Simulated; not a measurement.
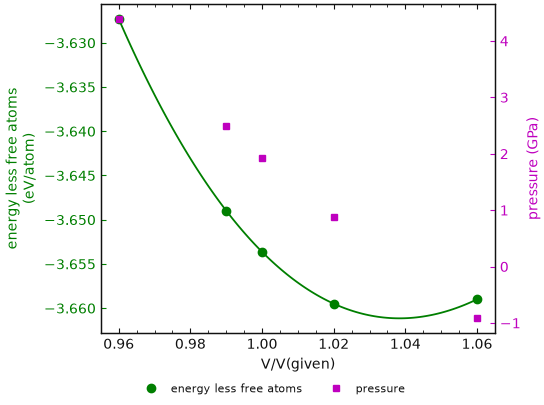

The figure shows the energy less free atoms and pressure against V/V(given) for Bi₂Te₃, space group R-3m (No. 166).

Cell as given: a = 10.476 Å, b = 10.476 Å, c = 10.476 Å, α = 24.17°, β = 24.17°, γ = 24.17°; 5 atoms.

How it was computed, with an electronic-structure code: periodic Kohn-Sham DFT of a crystal at fixed atoms, scaled to the stated factor times the given cell; pressure positive in compression, energy less spherical unpolarised free atoms. Level: PBE, no spin-orbit coupling.

- method: all-electron LAPW
- relativity: scalar
- k mesh: 7×7×7
- occupations: Fermi–Dirac
- smearing width: 0.08 eV
- basis error target: 1 (meV/atom)
- nucleus: Gaussian

V(given) is 33.87 Å³/atom.

Give the fitted equation-of-state parameters.

A third-order Birch–Murnaghan fit gives V0 = 35.17 Å³/atom, B0 = 46.8 GPa and B′ = 4.6.

Read off the course of the pressure.

It falls from 4.390 GPa at V/V(given) 0.96 to −0.918 GPa at 1.06, and changes sign near 1.04.

Keep in mind: no spin-orbit coupling on heavy atoms; small gap, it may come from the mesh; the atomic fractions, and in a volume scan the shape, are frozen while scaling, which makes layered, chain and framework solids too stiff.

Run times: 5 timed runs behind this (inputs of 5 atoms) needed 53 to 98 s of wall time each (median 64 s), on 2 threads of AMD EPYC 7B13 (Zen 3) or Intel Xeon Platinum 8488C (Sapphire Rapids). Launch command: `dft run input.yaml --threads 2 --pin off --max-ram 6144MiB --backend cpu --events-out ev --progress --plain --runs-dir out`. The hosts were shared with other jobs. The program was a development build.
